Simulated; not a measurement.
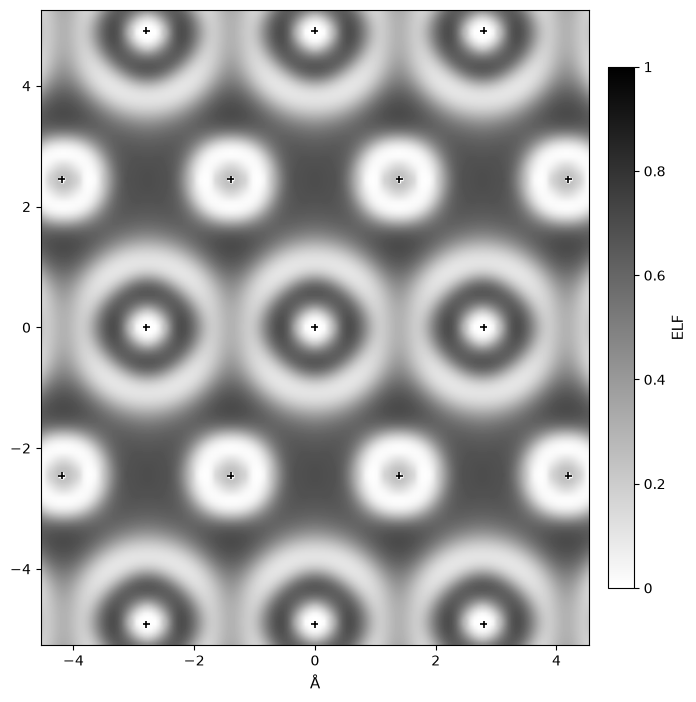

The electron localisation function on a plane through atoms (crosses mark nuclei in the plane).

The calculation used DFT PBEsol, scalar-relativistic, plane waves, PAW.

Candidates:
A. TiAl, a = 2.79 Å, b = 2.79 Å, c = 4.04 Å, α = 90.00°, β = 90.00°, γ = 90.00°. Space group P4/mmm; a cell that goes back to a database of computed crystals (as listed there, or changed since), not necessarily the ambient phase; computed without spin polarisation.
B. Ge, a = 5.67 Å, b = 5.67 Å, c = 5.67 Å, α = 90.00°, β = 90.00°, γ = 90.00°. Space group Fd-3m; a cell that goes back to a database of computed crystals (as listed there, or changed since), not necessarily the ambient phase.

Question: Which candidate gave the map?

Answer: Candidate A: TiAl on the (011) plane of the conventional cell, which holds Ti and Al. Ti–Ti (2.79 Å): the ELF is about 0.30 at the midpoint. Al–Al (2.79 Å): the ELF peaks at about 0.70 between the atoms.

Timing: of two timed runs behind this (PBEsol cell relaxation; inputs of 2 atoms), the shorter took 2.7 s of wall time and the longer 20 s, on 1 to 4 threads of Arm Neoverse V1 or Intel Xeon Platinum 8375C (Ice Lake). The hosts were shared, and the program was a development build.
